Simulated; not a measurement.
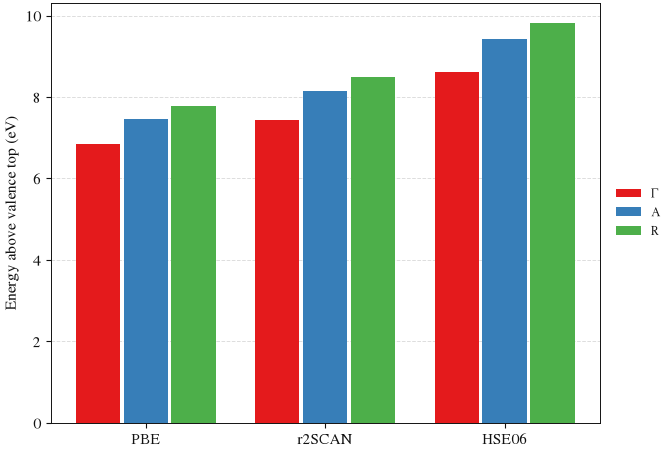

Lowest conduction level at each named k point, counted from the valence-band top at A, by several methods on one cell of CO₂, space group P4_2/mnm (No. 136), 6 atoms in the cell, relaxed with r2SCAN+rVV10, then under −5.36 % hydrostatic strain; a = 3.968 Å, c = 4.358 Å (tetragonal axes). All runs are without spin-orbit coupling and carry no moments. The names follow the standardised cell of this lattice; in reduced coordinates of the cell that was run, A is (0.5, 0.5, 0.5) and R is (0, 0.5, 0.5). The cell is at 9 GPa in PBE.

Question: Does HSE06 shift these levels rigidly from PBE?

Answer: The shifts are +1.77 eV at Γ, +1.97 eV at A and +2.02 eV at R, and at points that aren't plotted +1.99 eV (Z), +2.02 eV (X) and +2.07 eV (M): over the named points that both runs hold, a spread of 0.30 eV on a mean of 1.97 eV, so one shift describes them only roughly.

Question: How do the methods rank at Γ?

Answer: From low to high: PBE 6.85, r2SCAN 7.43, HSE06 8.62 eV.

Question: Do the methods agree on which of these conduction levels is lowest?

Answer: Yes: all put it at Γ.

```csv
method,program,Γ (eV),A (eV),R (eV)
PBE,unnamed code,6.85,7.45,7.79
r2SCAN,unnamed code,7.43,8.14,8.48
HSE06,unnamed code,8.62,9.42,9.81
```

Settings. PBE: built-in PAW set, 6×6×6 k mesh, 420 eV cutoff, Fermi-Dirac smearing of 0.02 eV. r2SCAN: built-in PAW set, 6×6×6 k mesh, 500 eV cutoff, fixed occupations. HSE06: built-in PAW set, 4×4×4 k mesh, 420 eV cutoff, fixed occupations.

The cell comes from a database of computed structures, and whether it is the stable form of this composition wasn't checked. LDA, GGA and most meta-GGA functionals understate gaps. r2SCAN and HSE06: the PAW data sets were made with another functional. The names follow the standardised cell of this lattice; in reduced coordinates of the cell that was run, Z is (0, 0, 0.5), X is (0, 0.5, 0) and M is (0.5, 0.5, 0).

Wall-clock times with 6 atoms in the input: PBE single point, 1.1 s; r2SCAN single point, 3.8 s; HSE06 single point, 31 s. They ran on 4 threads of AMD EPYC 7R43 (Zen 3). Launch command: `dft run input.yaml --threads 4 --pin off --max-ram 4608MiB --backend cpu --events-out ev --progress --plain --runs-dir out`. This isn't a like-for-like benchmark. The hosts were shared, and the program was a development build.
